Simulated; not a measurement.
C: several calculations on one system

**1. Vibrations**

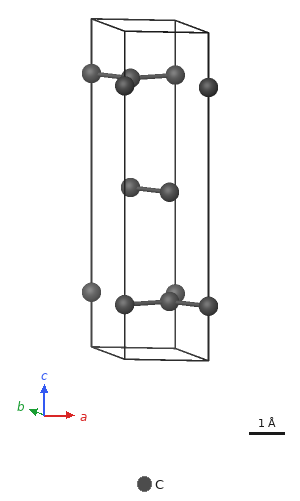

Lattice vibrations of solid C relaxed at 3 GPa, at the zone centre. The picture is a ball-and-stick view of the conventional cell (3 times the calculation's cell), seen slightly off an axis. Lengths and directions refer to the drawn axes.

Method: DFT PBEsol, scalar-relativistic, plane waves, PAW.

The input:
```yaml
crystal:
  lattice:
    - [1.2263988879, 0.7080617281, 3.216938536]
    - [-1.2263988879, 0.7080617281, 3.216938536]
    - [0.0, -1.4161234561, 3.216938536]
  atoms:
    - { symbol: C, position: [0.1665761461, 0.1665761461, 0.1665761461] }
    - { symbol: C, position: [0.8334238539, 0.8334238539, 0.8334238539] }
basis:
  ecutwfc: 420
kpoints:
  mp_grid: { grid: [18, 18, 18] }
hamiltonian:
  xc: pbesol
scf:
  occupations: { method: fixed }
output:
  eigenvalues: true
phonons:
  method: dfpt
  dielectric: true
  rigid_motions: translations
  eigenvectors: true
```

Launched with:
```bash
dft run input.yaml --threads 1 --pin off --max-ram 3072MiB --backend cpu --events-out ev --progress --plain --runs-dir out
```

Frequencies are those without the non-analytic (LO–TO) term.

### Give the spectrum at this point.

The calculation's cell holds 2 atoms, so there are 3 optical modes, in 2 levels. The optical modes span A₁g + E_g. No level is unstable.

```csv
level,symmetry,frequency (cm⁻¹),activity
1,A₁g,864,Raman-active
2,E_g,1599,Raman-active
```

The modes drawn as arrows (one member of each degenerate set):

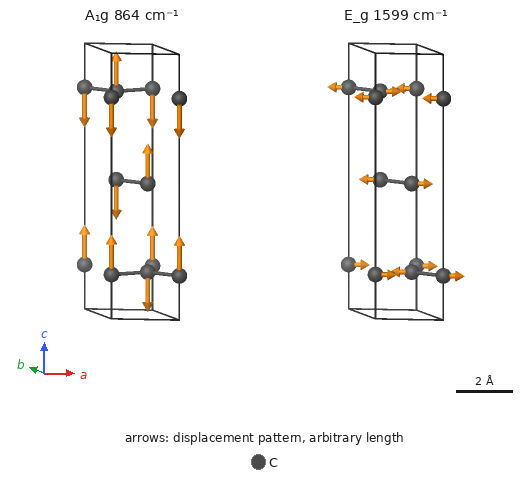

Limits of the set-up: without a dispersion correction the spacing of layers or molecules that only dispersion holds together is unreliable.

**2. One mode**

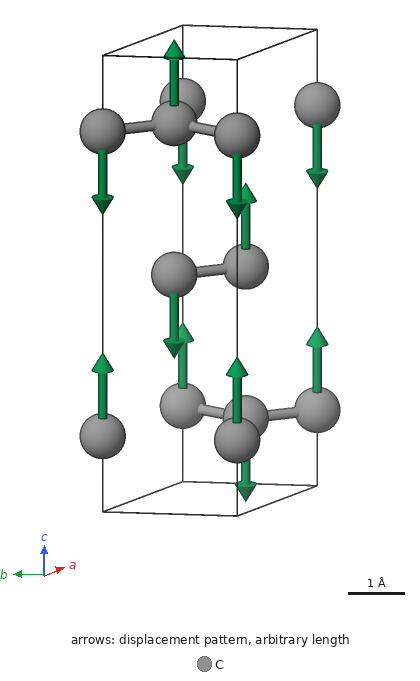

One vibrational mode of a crystal of C relaxed at 15 GPa at the zone centre. Displacements are drawn as green arrows; their common scale and sign are arbitrary. The picture is a ball-and-stick view of the conventional cell (3 times the calculation's cell), seen from a free direction. Lengths and directions refer to the drawn axes.

Theory: DFT PBEsol, scalar-relativistic, plane waves, PAW. (plane-wave cutoff 420 eV; k-point mesh 18 × 18 × 18; occupations fixed; target pressure 15 GPa; no spin polarisation)

Frequencies are those without the non-analytic (LO–TO) term.

Q: What mode is this, and where does it lie in the spectrum?

A: This is the A₁g mode at 25.1 THz, the lowest optical level, Raman-active by symmetry. All motion is along c; atoms of one kind move against one another, with no net shift of their sublattice; the C–C bond lengths don't change to first order, so for these it is a bending, tilting or sliding motion.

Limits of the set-up: without a dispersion correction the spacing of layers or molecules that only dispersion holds together is unreliable.

**3. One mode**

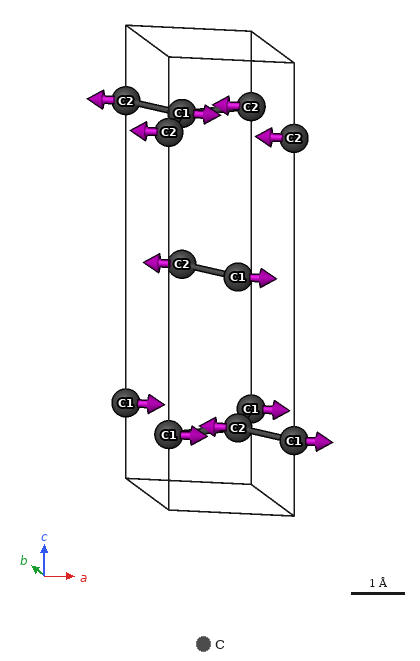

One vibrational mode of a crystal of C relaxed at 8 GPa at the zone centre. Displacements are drawn as purple arrows; their common scale and sign are arbitrary. A ball-and-stick model of the conventional cell (3 times the calculation's cell), seen slightly off an axis. Lengths and directions refer to the drawn axes.

Theory: DFT PBEsol, scalar-relativistic, plane waves, PAW.

Input file:
```yaml
crystal:
  lattice:
    - [1.2220792398, 0.7055677781, 3.0076198633]
    - [-1.2220792398, 0.7055677781, 3.0076198633]
    - [0.0, -1.4111355561, 3.0076198633]
  atoms:
    - { symbol: C, position: [0.1664663691, 0.1664663691, 0.1664663691] }
    - { symbol: C, position: [0.8335336309, 0.8335336309, 0.8335336309] }
basis:
  ecutwfc: 420
kpoints:
  mp_grid: { grid: [18, 18, 18] }
hamiltonian:
  xc: pbesol
scf:
  occupations: { method: fixed }
output:
  eigenvalues: true
phonons:
  method: dfpt
  dielectric: true
  rigid_motions: translations
  eigenvectors: true
```

Run as
```bash
dft run input.yaml --threads 1 --pin off --max-ram 3072MiB --backend cpu --events-out ev --progress --plain --runs-dir out
```

Frequencies are those without the non-analytic (LO–TO) term.

**Describe the mode and give its frequency.**

This is the E_g mode (doubly degenerate; one member of the set is drawn) at 1618 cm⁻¹, the highest optical level, Raman-active by symmetry. All motion is along a; atoms of one kind move against one another, with no net shift of their sublattice; it stretches short C–C bonds (1.41 Å).

Limits of the set-up: without a dispersion correction the spacing of layers or molecules that only dispersion holds together is unreliable.

**4. Softest mode**

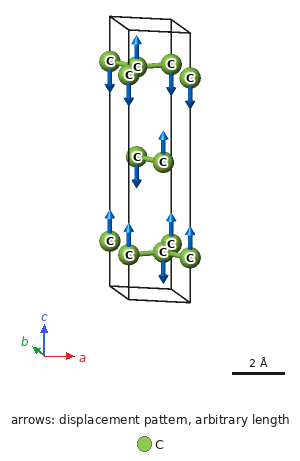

The lowest optical mode of a crystal of C, space group R-3m (No. 166), at the zone centre. Displacements are drawn as blue arrows; their common scale and sign are arbitrary. The picture is a ball-and-stick view of the conventional cell (3 times the calculation's cell), seen slightly off an axis. Lengths and directions refer to the drawn axes.

All numbers below come from an electronic-structure code, DFT PBEsol, scalar-relativistic, plane waves, PAW. Settings: plane-wave cutoff 420 eV; k-point mesh 18 × 18 × 18; occupations fixed; no spin polarisation.

Frequencies are those without the non-analytic (LO–TO) term.

Question: Is the structure stable against all modes at this point?

Answer: Yes: this softest mode has a real frequency, and so have all others here. That speaks for this wave vector alone: the rest of the zone isn't judged here. This is the A₁g mode at 108.1 meV, the lowest optical level, Raman-active by symmetry. All motion is along c; atoms of one kind move against one another, with no net shift of their sublattice; the C–C bond lengths don't change to first order, so for these it is a bending, tilting or sliding motion.

Limits of the set-up: without a dispersion correction the spacing of layers or molecules that only dispersion holds together is unreliable.

**5. Softest mode**

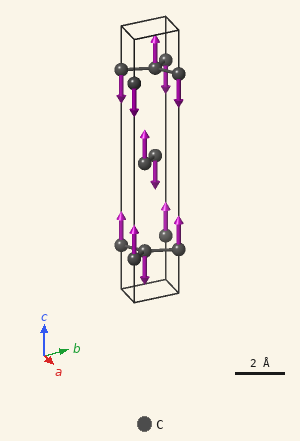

The lowest optical mode of crystalline C at 1.02 times its rest volume, space group R-3m (No. 166), at the zone centre. The purple arrows are the displacements of the atoms (eigenvector over the root of the mass), of arbitrary overall length and sign. Style: ball-and-stick. Shown: the conventional cell (3 times the calculation's cell), slightly off an axis. Lengths and directions refer to the drawn axes.

Theory: DFT PBEsol, scalar-relativistic, plane waves, PAW.

Input
```yaml
crystal:
  lattice:
    - [1.2296148757, 0.7099184795, 3.6852208527]
    - [-1.2296148757, 0.7099184795, 3.6852208527]
    - [0.0, -1.4198369589, 3.6852208527]
  atoms:
    - { symbol: C, position: [0.16664541, 0.16664541, 0.16664541] }
    - { symbol: C, position: [0.83335459, 0.83335459, 0.83335459] }
basis:
  ecutwfc: 420
kpoints:
  mp_grid: { grid: [18, 18, 18] }
hamiltonian:
  xc: pbesol
scf:
  occupations: { method: fixed }
output:
  eigenvalues: true
phonons:
  method: dfpt
  dielectric: true
  rigid_motions: translations
  eigenvectors: true
```

Launched with:
```bash
dft run input.yaml --threads 1 --pin off --max-ram 3072MiB --backend cpu --events-out ev --progress --plain --runs-dir out
```

Frequencies are those without the non-analytic (LO–TO) term.

Is the structure stable against all modes at this point?

Yes: this softest mode has a real frequency, and so have all others here. That speaks for this wave vector alone: the rest of the zone isn't judged here. This is the A₁g mode at 108.2 meV, the lowest optical level, Raman-active by symmetry. All motion is along c; atoms of one kind move against one another, with no net shift of their sublattice; the C–C bond lengths don't change to first order, so for these it is a bending, tilting or sliding motion.

Limits of the set-up: without a dispersion correction the spacing of layers or molecules that only dispersion holds together is unreliable.

Time and hardware: 5 timed runs behind this (PBEsol phonon) took 2.3 to 15 min of wall time each (median 2.8 min), on one thread of Arm Neoverse V1 or Intel Xeon at 2.7 GHz. The hosts were shared with other jobs. The program was a development build.
